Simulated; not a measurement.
System: Ba.

```yaml
crystal:
  lattice:
    - [-0.10405, 0.10405, -6.94294]
    - [-7.90826, -7.90826, 0.00000]
    - [-4.21318, 4.21318, 3.35943]
  atoms:
    - { symbol: Ba, position: [0.82026, 0.50000, 0.13785] }
    - { symbol: Ba, position: [0.32026, 0.00000, 0.13785] }
    - { symbol: Ba, position: [0.18821, 0.50000, 0.86555] }
    - { symbol: Ba, position: [0.68821, 0.00000, 0.86555] }
    - { symbol: Ba, position: [0.49576, 0.68170, 0.49830] }
    - { symbol: Ba, position: [0.99576, 0.18170, 0.49830] }
    - { symbol: Ba, position: [0.99576, 0.81830, 0.49830] }
    - { symbol: Ba, position: [0.49576, 0.31830, 0.49830] }
```

Space group Cm; a structure from a database of computed crystals, not necessarily the ambient phase; changed on purpose from its base cell (strained and moved within a subgroup).

Method: DFT PBE, scalar-relativistic, plane waves, PAW.

> Predict the valence pseudo-density and electron localisation function between the atoms.

Ba–Ba (4.06 Å): ρ at the midpoint is about 0.06 e/Å³; the ELF is about 0.10 at the midpoint: no localised pair shows between them.

> Does the calculation give a band gap?

It has no gap at the Fermi level at this level of theory.

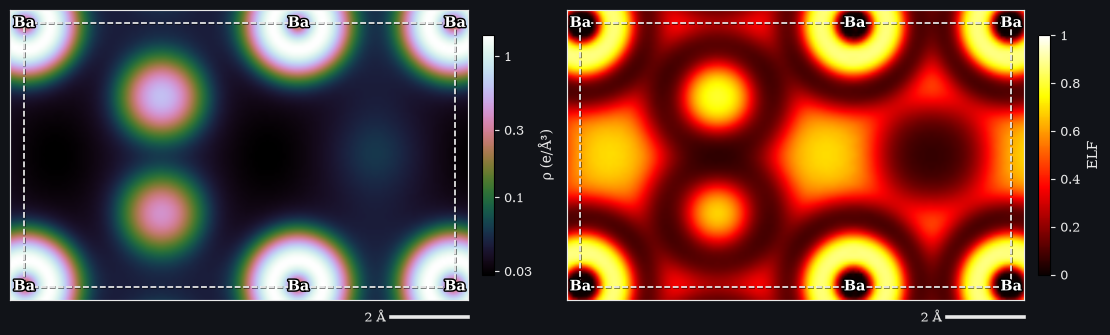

Computed valence pseudo-density and electron localisation function on the (100) plane of the conventional cell, in this order. 

Cost: the PBE single point behind this (4 atoms in its input) needed 48 s of wall time on one thread (processor not recorded). Command: `dft run input.yaml --threads 1 --pin off --max-ram 1331MiB --backend cpu --events-out ev --progress --plain --runs-dir out`. The program was a development build.
